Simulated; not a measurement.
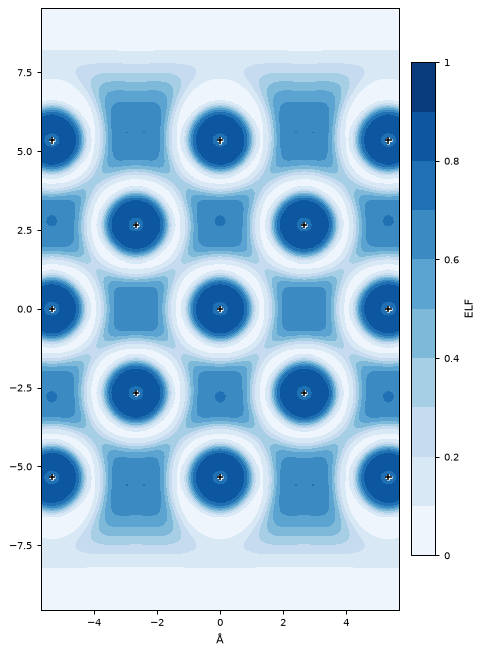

The electron localisation function on a plane through atoms (crosses mark nuclei in the plane).

Computed with DFT LDA, scalar-relativistic, plane waves, PAW.

Candidates:
A. LaBi, a = 6.50 Å, b = 6.50 Å, c = 6.50 Å, α = 90.00°, β = 90.00°, γ = 90.00°. Space group Fm-3m.
B. Ca (slab), a = 3.78 Å, b = 3.78 Å, c = 25.68 Å, α = 90.00°, β = 90.00°, γ = 90.00°. 
C. KCl, a = 6.08 Å, b = 6.08 Å, c = 6.08 Å, α = 90.00°, β = 90.00°, γ = 90.00°. Space group Fm-3m.

### Which system is this?

Candidate B: Ca on the (110) plane of the calculation cell, a cut from vacuum to vacuum, which holds Ca. Ca–Ca (3.78 Å): the ELF is about 0.35 at the midpoint; no localised pair shows between them.

Cost: 3 timed runs behind this took 1.5 to 17 s of wall time each, on 1 to 2 threads of Intel Xeon Platinum 8259CL (Skylake/Cascade Lake) or Intel Xeon Platinum 8488C (Sapphire Rapids). Shared hosts; development build.
